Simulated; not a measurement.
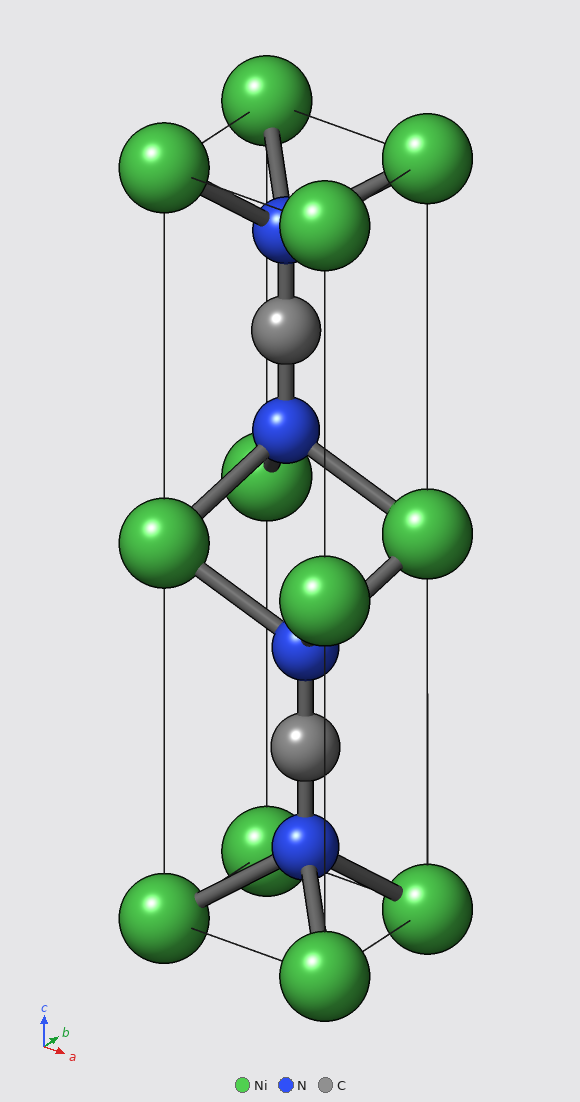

This ball-and-stick model is shown slightly off an axis. The parallelepiped is the conventional unit cell.

Size of the cell: a = 3.153 Å, b = 3.153 Å, c = 9.272 Å, α = 90.00°, β = 90.00°, γ = 120.00°.

> Which compound is drawn?

NiCN$_{2}$. The cell holds 2 Ni, 2 C, 4 N, counting shared atoms by their share.

> Determine the space group.

P6_3/mmc (No. 194), with Ni on 2a, N on 4f and C on 2d.

> What is the topology of the bonding, in broad terms?

The bonds build a three-dimensional framework.

The initial geometry was a measured structure from the Crystallography Open Database. Earlier steps of the study may have refined or changed the cell and positions. It was the input of a calculation with the program.

At this level of theory the cell isn't at rest (stretched, at -8 GPa), so its distances can differ from those at equilibrium, the more so the softer the solid.

Time and hardware: the run behind this (8 atoms in its input) took 4.4 s (wall time) on 2 threads (processor not recorded). The program was a development build.
